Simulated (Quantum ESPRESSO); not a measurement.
Run report: SiO$_{2}$, single-point calculation (part 2 of 2)

Continued. System: SiO$_{2}$ (6 atoms in the cell). Method: Kohn-Sham DFT of a periodic cell, PBE, SSSP 1.3 efficiency PBE, no spin polarisation (Quantum ESPRESSO 7.5); cutoff 748.31 eV, 8×8×8 k-mesh, fermi-dirac of 0.05 eV. The structure derives from a Materials Project entry.

Geometry of the input (Å; fractional positions):
```
-2.4773  2.4773  3.6557
2.4773  -2.4773  3.6557
2.4773  2.4773  -3.6557
Si 0.7500  0.2500  0.5000
Si 0.0000  0.0000  0.0000
O  0.8750  0.0282  0.6532
O  0.7782  0.1250  0.1532
O  0.9718  0.6250  0.8468
O  0.3750  0.2218  0.3468
```

### What the program printed, continued
```
   -18.1506 -16.7617 -16.3659 -16.3303  -7.7484  -5.0600  -4.4708  -4.3533
    -1.7198  -1.5897  -1.3286  -0.8331  -0.6925  -0.0173   0.5280   0.6553
     8.0144  10.1855  10.6049  11.2265  11.7265  12.3495  12.8548  13.9395

          k =-0.4272-0.0000-0.2895 (  4176 PWs)   bands (ev):

   -17.9832 -16.9989 -16.3666 -16.3311  -7.4254  -5.2147  -4.4468  -4.2684
    -2.0490  -1.5232  -1.2791  -0.8384  -0.7062   0.0014   0.2982   0.6473
     9.0438   9.7712  10.5354  11.0413  11.6353  12.4581  12.5855  14.0437

          k =-0.3204 0.1068-0.2895 (  4172 PWs)   bands (ev):

   -17.9860 -16.9888 -16.3697 -16.3358  -7.4069  -5.2993  -4.3820  -4.2696
    -1.9934  -1.5615  -1.3438  -0.7919  -0.6382  -0.0898   0.3355   0.6371
     8.8413  10.1337  10.4266  11.0827  11.5872  12.4080  12.7248  13.9633

          k =-0.2136 0.2136-0.2895 (  4180 PWs)   bands (ev):

   -17.9887 -16.9785 -16.3740 -16.3397  -7.3877  -5.3750  -4.3080  -4.2895
    -1.9257  -1.6151  -1.4013  -0.6672  -0.6256  -0.2162   0.3967   0.6113
     8.7134  10.3300  10.5045  10.9786  11.6518  12.2711  12.9175  14.0112

          k = 0.2136 0.2136 0.1448 (  4176 PWs)   bands (ev):

   -18.1274 -16.7991 -16.3661 -16.3247  -7.7039  -5.2302  -4.4065  -4.2591
    -1.8147  -1.6297  -1.2210  -0.7912  -0.7658   0.0347   0.5589   0.6293
     8.1183  10.2926  10.5649  11.1602  11.7396  12.4822  12.7417  13.5357

          k = 0.3204 0.3204 0.1448 (  4175 PWs)   bands (ev):

   -17.8565 -17.1460 -16.3695 -16.3443  -7.1199  -5.7789  -4.1993  -4.1137
    -1.9152  -1.8691  -1.2063  -0.9951  -0.5058  -0.0331   0.4394   0.4973
     9.1487  10.4260  10.5407  11.0722  11.6278  12.4180  12.7358  13.0513

          k = 0.4272 0.4272 0.1448 (  4176 PWs)   bands (ev):

   -17.5159 -17.5159 -16.3622 -16.3622  -6.4434  -6.4434  -4.0810  -4.0810
    -1.9408  -1.9408  -1.1736  -1.1736  -0.2015  -0.2015   0.3997   0.3997
    10.0371  10.0371  10.7626  10.7626  12.0378  12.0378  12.7619  12.7619

          k = 0.0000 0.0000 0.1448 (  4185 PWs)   bands (ev):

   -18.3605 -16.4010 -16.3551 -16.3551  -8.2463  -4.6545  -4.6545  -4.5804
    -1.6665  -1.3775  -0.9333  -0.8585  -0.8585   0.0716   0.7290   0.7290
     7.0268   9.7282  11.3453  11.3453  11.5881  12.9547  12.9547  13.3287

          k = 0.3204 0.2136 0.2171 (  4177 PWs)   bands (ev):

   -17.9542 -17.0278 -16.3713 -16.3360  -7.3318  -5.5001  -4.2949  -4.2056
    -1.9530  -1.7418  -1.2681  -0.7410  -0.6036  -0.1173   0.3801   0.6042
     8.8745  10.3769  10.4355  11.0372  11.5264  12.4699  12.6797  13.6007

          k = 0.4272 0.3204 0.2171 (  4178 PWs)   bands (ev):

   -17.7015 -17.3218 -16.3703 -16.3519  -6.8124  -6.0429  -4.1490  -4.1168
    -2.0363  -1.8413  -1.2432  -0.8910  -0.3363  -0.1659   0.2640   0.4974
     9.7996  10.3309  10.4171  10.6881  11.8407  12.2490  12.6482  13.2472

          k = 0.0000-0.1068 0.2171 (  4165 PWs)   bands (ev):

   -18.2552 -16.5871 -16.3611 -16.3469  -7.9753  -4.8152  -4.5640  -4.4906
    -1.5880  -1.4181  -1.2981  -0.9105  -0.7925   0.0243   0.6322   0.6672
     7.5155   9.9115  10.9888  11.2722  11.9333  12.4182  13.0431  13.6950

          k = 0.4272 0.2136 0.2895 (  4184 PWs)   bands (ev):

   -17.8519 -17.1529 -16.3728 -16.3410  -7.1334  -5.6563  -4.2467  -4.1890
    -2.0690  -1.6995  -1.3077  -0.7010  -0.5067  -0.1908   0.2558   0.5996
     9.4903   9.9853  10.4805  10.8486  11.7635  12.3733  12.4706  13.8849

          k = 0.5340 0.3204 0.2895 (  4183 PWs)   bands (ev):

   -17.7766 -17.2379 -16.3730 -16.3471  -6.9626  -5.8704  -4.1782  -4.1602
    -2.0473  -1.7913  -1.2823  -0.7484  -0.3468  -0.2808   0.2682   0.5379
     9.5893  10.3407  10.4215  10.6837  11.7781  12.2259  12.7231  13.4877

          k =-0.0000-0.2136 0.2895 (  4163 PWs)   bands (ev):

   -18.0893 -16.8412 -16.3668 -16.3449  -7.5972  -5.0879  -4.4562  -4.3514
    -1.7779  -1.4784  -1.3995  -0.9628  -0.6861  -0.0453   0.4495   0.6293
     8.2712  10.2027  10.5415  11.2340  11.7687  12.3394  12.9344  14.1109

          k = 0.1068-0.1068 0.2895 (  4169 PWs)   bands (ev):

   -18.1269 -16.7781 -16.3696 -16.3519  -7.6625  -5.0492  -4.4217  -4.4161
    -1.5980  -1.5021  -1.4602  -0.9173  -0.7873  -0.0751   0.5409   0.6009
     8.0645  10.0741  10.8649  11.1339  12.1162  12.1675  13.0608  13.9145

          k =-0.8544-0.3204-0.2171 (  4164 PWs)   bands (ev):

   -17.9496 -17.0322 -16.3699 -16.3433  -7.3250  -5.3114  -4.4195  -4.2321
    -2.0352  -1.5117  -1.3247  -0.9521  -0.5707  -0.0503   0.2310   0.6233
     9.0781   9.9418  10.4528  11.1118  11.6360  12.4809  12.6762  14.0991

          k =-0.7476-0.2136-0.2171 (  4173 PWs)   bands (ev):

   -17.9531 -17.0166 -16.3750 -16.3536  -7.2868  -5.3785  -4.3384  -4.2648
    -1.9242  -1.5282  -1.4247  -0.8684  -0.6545  -0.1881   0.3650   0.5723
     8.8313  10.2905  10.4815  11.0280  11.8211  12.2677  13.0347  14.1862

          k = 0.0000 0.4272-0.1448 (  4166 PWs)   bands (ev):

   -17.9854 -16.9903 -16.3694 -16.3354  -7.4047  -5.2904  -4.4889  -4.1659
    -2.0411  -1.5846  -1.2361  -0.9080  -0.5344  -0.0082   0.2125   0.6385
     8.8679  10.0846  10.6955  10.9146  11.6125  12.4536  12.5927  13.5206

          k =-0.7476-0.3204-0.1448 (  4161 PWs)   bands (ev):

   -17.8503 -17.1479 -16.3753 -16.3514  -7.0985  -5.5851  -4.3391  -4.1431
    -2.0786  -1.6108  -1.3473  -0.8799  -0.4245  -0.1861   0.1648   0.5775
     9.5023   9.9576  10.5105  10.9365  11.7155  12.1988  12.8675  13.8744

          k =-0.6408-0.2136-0.1448 (  4183 PWs)   bands (ev):

   -17.7746 -17.2309 -16.3787 -16.3591  -6.9131  -5.7860  -4.2013  -4.1869
    -2.0443  -1.6883  -1.3781  -0.7984  -0.4769  -0.3107   0.2803   0.4979
     9.5832  10.3909  10.4217  10.6697  11.8619  11.9127  13.3366  13.8710

          k = 0.0000 0.3204-0.0724 (  4175 PWs)   bands (ev):

   -18.1502 -16.7702 -16.3643 -16.3211  -7.7584  -5.0848  -4.6053  -4.1934
    -1.9129  -1.4925  -1.1898  -0.9037  -0.6334   0.0670   0.4292   0.6808
     8.0537  10.3311  10.5356  11.3611  11.5186  12.2740  12.9683  13.1783

          k = 0.1068 0.4272-0.0724 (  4174 PWs)   bands (ev):

   -17.9531 -17.0263 -16.3720 -16.3407  -7.3158  -5.4630  -4.4175  -4.1032
    -2.0418  -1.6365  -1.2421  -0.9338  -0.4561  -0.0312   0.2106   0.6060
     8.8947  10.2848  10.7141  11.0814  11.5263  12.1444  12.6916  13.4535

          k =-0.6408-0.3204-0.0724 (  4177 PWs)   bands (ev):

   -17.6994 -17.3182 -16.3747 -16.3596  -6.7748  -5.9927  -4.1955  -4.0840
    -2.0583  -1.7908  -1.2996  -0.9755  -0.3079  -0.1845   0.2097   0.4783
     9.8262  10.3578  10.4862  10.7931  11.6008  11.8510  13.0980  13.6822

          k = 0.0000 0.2136 0.0000 (  4181 PWs)   bands (ev):

   -18.3008 -16.5495 -16.3570 -16.3050  -8.1141  -4.8885  -4.6927  -4.2970
    -1.8258  -1.2284  -1.1993  -0.8648  -0.7347   0.1203   0.6351   0.7383
     7.3502  10.0332  10.6511  11.4251  12.0658  12.1827  12.8574  13.6911

          k = 0.1068 0.3204 0.0000 (  4194 PWs)   bands (ev):

   -18.1270 -16.8006 -16.3653 -16.3245  -7.7023  -5.2153  -4.5127  -4.1634
    -1.9375  -1.4914  -1.1591  -0.9751  -0.6504   0.0934   0.4449   0.6611
     8.1393  10.3849  10.5207  11.2676  11.8585  12.0649  12.9034  13.1471

          k = 0.2136 0.4272 0.0000 (  4176 PWs)   bands (ev):

   -17.8555 -17.1443 -16.3708 -16.3483  -7.1046  -5.7548  -4.2550  -4.0630
    -2.0215  -1.7324  -1.2282  -1.0861  -0.4547   0.0047   0.3206   0.5300
     9.1592  10.4720  10.5656  11.3503  11.5762  11.7991  12.7034  13.5019

          k =-0.5340-0.3204 0.0000 (  4190 PWs)   bands (ev):

   -17.5143 -17.5143 -16.3657 -16.3657  -6.4195  -6.4195  -4.0797  -4.0797
    -1.9406  -1.9406  -1.2150  -1.2150  -0.1950  -0.1950   0.3800   0.3800
    10.0611  10.0611  10.9052  10.9052  11.6047  11.6047  13.1423  13.1423

          k = 0.4272 0.4272 0.2895 (  4172 PWs)   bands (ev):

   -17.5157 -17.5157 -16.3625 -16.3625  -6.4332  -6.4332  -4.1134  -4.1134
    -1.9677  -1.9677  -1.0550  -1.0550  -0.2205  -0.2205   0.3460   0.3460
    10.2885  10.2885  10.3753  10.3753  12.1267  12.1267  12.7834  12.7834

          k = 0.0000 0.0000 0.2895 (  4148 PWs)   bands (ev):

   -18.1749 -16.6949 -16.3671 -16.3671  -7.7577  -4.9409  -4.4648  -4.4648
    -1.5200  -1.4290  -1.2931  -1.0025  -1.0025  -0.0527   0.6011   0.6011
     7.8322   9.9396  11.1898  11.1898  11.7948  12.9258  13.2398  13.2398

          k =-0.0000-0.1068 0.3619 (  4154 PWs)   bands (ev):

   -18.0216 -16.9153 -16.3731 -16.3686  -7.3971  -5.2415  -4.3590  -4.3252
    -1.6618  -1.5414  -1.3221  -1.0621  -0.9149  -0.1611   0.4890   0.5578
     8.4401  10.0930  10.9121  11.1410  12.0691  12.4422  13.2171  13.8000

          k =-0.8544-0.2136-0.1448 (  4161 PWs)   bands (ev):

   -17.8516 -17.1368 -16.3775 -16.3652  -7.0514  -5.5630  -4.3204  -4.1796
    -1.9746  -1.5367  -1.4015  -0.9434  -0.6777  -0.2239   0.2672   0.5537
     9.2025  10.2818  10.3791  11.0696  11.8794  12.5006  12.9517  14.2469

          k =-0.7476-0.1068-0.1448 (  4153 PWs)   bands (ev):

   -17.8535 -17.1290 -16.3795 -16.3716  -7.0235  -5.5871  -4.2433  -4.2344
    -1.8241  -1.6780  -1.2750  -0.9788  -0.8729  -0.2903   0.4359   0.4805
     9.0455  10.1777  10.8269  10.9519  12.1851  12.2468  13.3586  13.9174

          k = 0.0000 0.5340-0.0724 (  4154 PWs)   bands (ev):

   -17.8293 -17.1693 -16.3784 -16.3553  -7.0347  -5.6193  -4.3834  -4.0889
    -2.1002  -1.5699  -1.3991  -0.8560  -0.3734  -0.1274  -0.0275   0.5762
     9.5060  10.0539  10.5502  10.9510  11.7075  12.3167  12.7391  13.8122

          k =-0.7476-0.2136-0.0724 (  4164 PWs)   bands (ev):

   -17.6971 -17.3126 -16.3807 -16.3699  -6.7208  -5.9123  -4.2344  -4.1209
    -2.0130  -1.7297  -1.3024  -0.9252  -0.5598  -0.3316   0.2500   0.4791
     9.7506  10.2971  10.3508  10.8518  11.8696  12.2023  13.2841  14.0445

          k = 0.0000 0.4272 0.0000 (  4171 PWs)   bands (ev):

   -17.9876 -16.9815 -16.3730 -16.3390  -7.3832  -5.3623  -4.5051  -4.0943
    -2.0506  -1.5748  -1.2766  -0.8921  -0.3888  -0.0498   0.1342   0.6247
     8.7562  10.2637  10.8442  11.0604  11.6586  11.9115  12.7504  13.4340

          k = 0.1068 0.5340 0.0000 (  4157 PWs)   bands (ev):

   -17.7734 -17.2329 -16.3785 -16.3587  -6.9085  -5.7888  -4.3143  -4.0660
    -2.0889  -1.6979  -1.3163  -0.9080  -0.2684  -0.2472   0.0632   0.5283
     9.5980  10.2428  10.6168  10.8546  11.6409  12.0319  12.9153  13.8327

          k =-0.6408-0.2136 0.0000 (  4162 PWs)   bands (ev):

   -17.5104 -17.5104 -16.3741 -16.3741  -6.3474  -6.3474  -4.1327  -4.1327
    -1.9452  -1.9452  -1.1212  -1.1212  -0.3268  -0.3268   0.3289   0.3289
    10.3455  10.3455  10.4038  10.4038  11.7779  11.7779  13.6515  13.6516

          k =-0.0000-0.0000 0.4343 (  4156 PWs)   bands (ev):

   -17.8814 -17.0903 -16.3789 -16.3789  -7.0600  -5.5290  -4.2469  -4.2469
    -1.6581  -1.5896  -1.1995  -1.1995  -1.0835  -0.3160   0.5017   0.5017
     8.8557  10.0504  11.1011  11.1011  12.1434  12.7643  13.4630  13.4630

          k =-0.8544-0.1068-0.0724 (  4164 PWs)   bands (ev):

   -17.6979 -17.3059 -16.3828 -16.3793  -6.6753  -5.8973  -4.1994  -4.1520
    -1.8401  -1.6548  -1.3455  -1.0541  -0.8422  -0.4538   0.4057   0.4908
     9.4234  10.0343  10.8466  11.0584  12.2357  12.5507  13.3295  13.8795

          k = 0.0000 0.6408-0.0000 (  4165 PWs)   bands (ev):

   -17.6513 -17.3609 -16.3839 -16.3712  -6.6232  -5.9798  -4.2581  -4.0863
    -2.0408  -1.5697  -1.4886  -0.7574  -0.6978  -0.3763   0.1911   0.5179
     9.9280  10.1294  10.2823  10.9720  11.9081  12.5418  13.0031  14.1401

          k =-0.7476-0.1068-0.0000 (  4174 PWs)   bands (ev):

   -17.5073 -17.5073 -16.3812 -16.3812  -6.2919  -6.2919  -4.1497  -4.1497
    -1.8358  -1.8358  -1.1680  -1.1680  -0.5838  -0.5838   0.4144   0.4144
     9.8860   9.8860  10.8335  10.8335  12.2511  12.2511  13.6941  13.6942

          k =-0.8544-0.8544-0.5790 (  4144 PWs)   bands (ev):

   -17.5062 -17.5062 -16.3838 -16.3838  -6.2747  -6.2747  -4.1451  -4.1451
    -1.7069  -1.7069  -1.2998  -1.2998  -0.6848  -0.6848   0.4687   0.4687
     9.7169   9.7169  11.0757  11.0757  12.5250  12.5250  13.5519  13.5519

     the Fermi energy is     2.1203 ev

!    total energy              =    -190.15523370 Ry
     estimated scf accuracy    <          4.0E-10 Ry
     smearing contrib. (-TS)   =      -0.00000000 Ry
     internal energy E=F+TS    =    -190.15523370 Ry

     The total energy is F=E-TS. E is the sum of the following terms:
     one-electron contribution =     -96.04153749 Ry
     hartree contribution      =      63.71568237 Ry
     xc contribution           =     -42.96454560 Ry
     ewald contribution        =     -76.88010274 Ry
     one-center paw contrib.   =     -37.98473025 Ry

     convergence has been achieved in  10 iterations

     Forces acting on atoms (cartesian axes, Ry/au):

     atom    1 type  1   force =    -0.00000000    0.00000000    0.00000000
     atom    2 type  1   force =    -0.00000000   -0.00000000    0.00000000
     atom    3 type  2   force =    -0.01166837   -0.00000000   -0.00000000
     atom    4 type  2   force =    -0.00000000   -0.01166837    0.00000000
     atom    5 type  2   force =     0.00000000    0.01166837    0.00000000
     atom    6 type  2   force =     0.01166837    0.00000000    0.00000000

     Total force =     0.023337     Total SCF correction =     0.000047

     Computing stress (Cartesian axis) and pressure

          total   stress  (Ry/bohr**3)                   (kbar)     P=       48.20
   0.00033058   0.00000000   0.00000000           48.63        0.00        0.00
   0.00000000   0.00033058   0.00000000            0.00       48.63        0.00
   0.00000000   0.00000000   0.00032178            0.00        0.00       47.34

=------------------------------------------------------------------------------=
   JOB DONE.
=------------------------------------------------------------------------------=
```

### File pp_density.out
```
This program is part of the open-source Quantum ESPRESSO suite
     for quantum simulation of materials; please cite
         "P. Giannozzi et al., J. Phys.:Condens. Matter 21 395502 (2009);
         "P. Giannozzi et al., J. Phys.:Condens. Matter 29 465901 (2017);
         "P. Giannozzi et al., J. Chem. Phys. 152 154105 (2020);
          URL
     in publications or presentations arising from this work. More details at

     ./tmp/pwscf.save/
     file O.pbe-n-kjpaw_psl.0.1.UPF: wavefunction(s)  2P renormalized

     IMPORTANT: XC functional enforced from input :
     Exchange-correlation= PBE
                           (   1   4   3   4   0   0   0)
     Any further DFT definition will be discarded
     Please, verify this is what you really want

     G-vector sticks info
     --------------------
     sticks:   dense  smooth     PW     G-vecs:    dense   smooth      PW
     Sum        3199    1611    519                94339    33417    6195

     Using Slab Decomposition

     Calling punch_plot, plot_num =   0
     Writing data to file  density.dat
     Reading data from file  density.dat

     Writing data to be plotted to file density.cube
     Plot Type: 3D                     Output format: Gaussian cube

=------------------------------------------------------------------------------=
   JOB DONE.
=------------------------------------------------------------------------------=
```

### File pp_potential.out
```
This program is part of the open-source Quantum ESPRESSO suite
     for quantum simulation of materials; please cite
         "P. Giannozzi et al., J. Phys.:Condens. Matter 21 395502 (2009);
         "P. Giannozzi et al., J. Phys.:Condens. Matter 29 465901 (2017);
         "P. Giannozzi et al., J. Chem. Phys. 152 154105 (2020);
          URL
     in publications or presentations arising from this work. More details at

     ./tmp/pwscf.save/
     file O.pbe-n-kjpaw_psl.0.1.UPF: wavefunction(s)  2P renormalized

     IMPORTANT: XC functional enforced from input :
     Exchange-correlation= PBE
                           (   1   4   3   4   0   0   0)
     Any further DFT definition will be discarded
     Please, verify this is what you really want

     G-vector sticks info
     --------------------
     sticks:   dense  smooth     PW     G-vecs:    dense   smooth      PW
     Sum        3199    1611    519                94339    33417    6195

     Using Slab Decomposition

     Calling punch_plot, plot_num =  11
     Writing data to file  potential.dat
     Reading data from file  potential.dat

     Writing data to be plotted to file potential.cube
     Plot Type: 3D                     Output format: Gaussian cube

=------------------------------------------------------------------------------=
   JOB DONE.
=------------------------------------------------------------------------------=
```

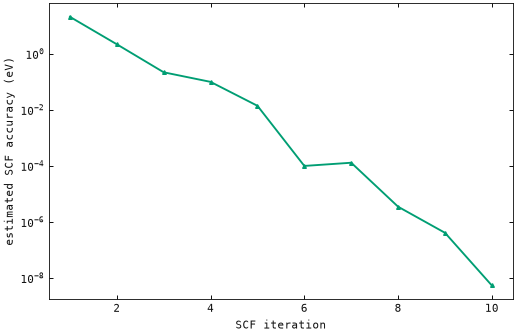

**Figure 1.** Convergence of the self-consistent field: estimated SCF accuracy against the iteration. The field takes 10 iterations in all.

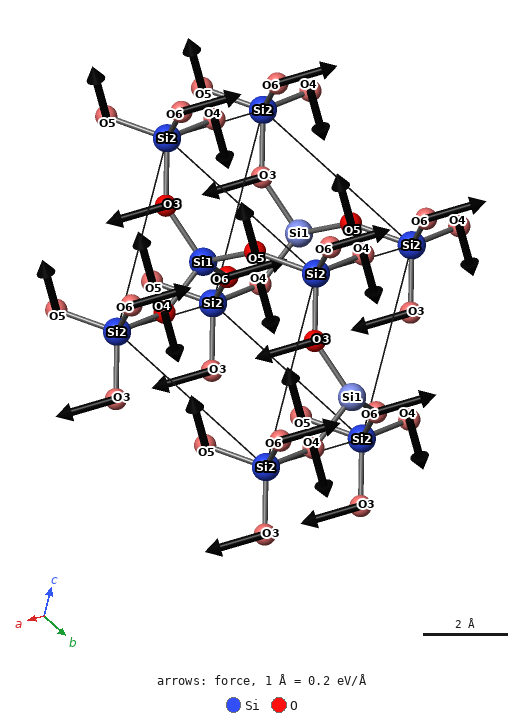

**Figure 2.** Forces on the atoms as black arrows (ball-and-stick view of the cell of the calculation, seen slightly off an axis; neighbours outside the cell are drawn fainter; atoms are numbered from 1 in the order of the input). The largest act on all 4 O atoms (0.30 eV/Å). The geometry is not a stationary point of this energy.

### Results in brief

```csv
quantity,value
outcome,converged
space group (tolerance 0.01 Å),I-42d (122)
electrons treated,32
free energy,−2587.1938 eV
Fermi energy,2.120 eV
gap on the k-point mesh,5.93 eV
pressure,4.82 GPa
largest force (length of the vector),0.300 eV/Å
wall time,2.2 min
peak memory,0.46 GiB
```
